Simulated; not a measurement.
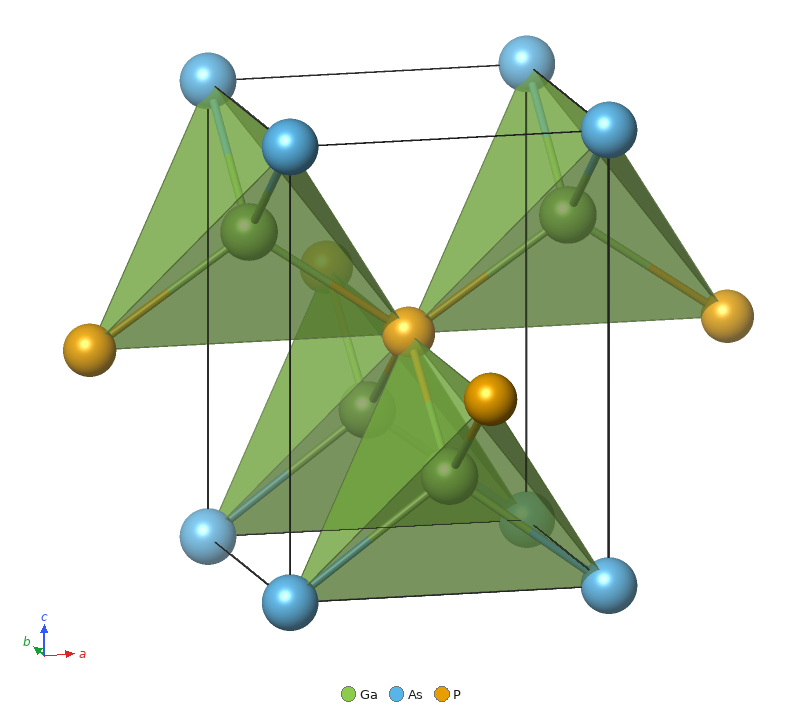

Shown here is a polyhedral view of the crystal, taken slightly off an axis. The edges of the conventional unit cell are marked. Some neighbours outside the box are added.

Ga₂AsP, space group P-4m2 (No. 115), a = 3.98 Å, b = 3.98 Å, c = 5.63 Å, α = 90.00°, β = 90.00°, γ = 90.00°.

Setup: unnamed code, DFT PBE, scalar-relativistic, plane waves, PAW; a kinetic-energy cutoff of 420 eV, the zone sampled with 8×8×6 points, Gaussian smearing of 0.1 eV, no spin polarisation.

### Does it come out as a metal, or with a gap?

A semiconductor at this level, with a gap of 0.80 eV on the k-mesh (the true edges may lie between mesh points, so the gap can be somewhat smaller).

The cell started as a structure based on an entry of the Crystallography Open Database. What is shown is the relaxed result from DFT PBE, scalar-relativistic, plane waves, PAW.

Run time: the PBE cell relaxation behind this (4 atoms in its input) took 16 s of wall time on 2 threads of Intel Xeon 6975P-C (Granite Rapids), with a peak memory of 0.5 GiB. The host was shared with other jobs. The program was a development build.
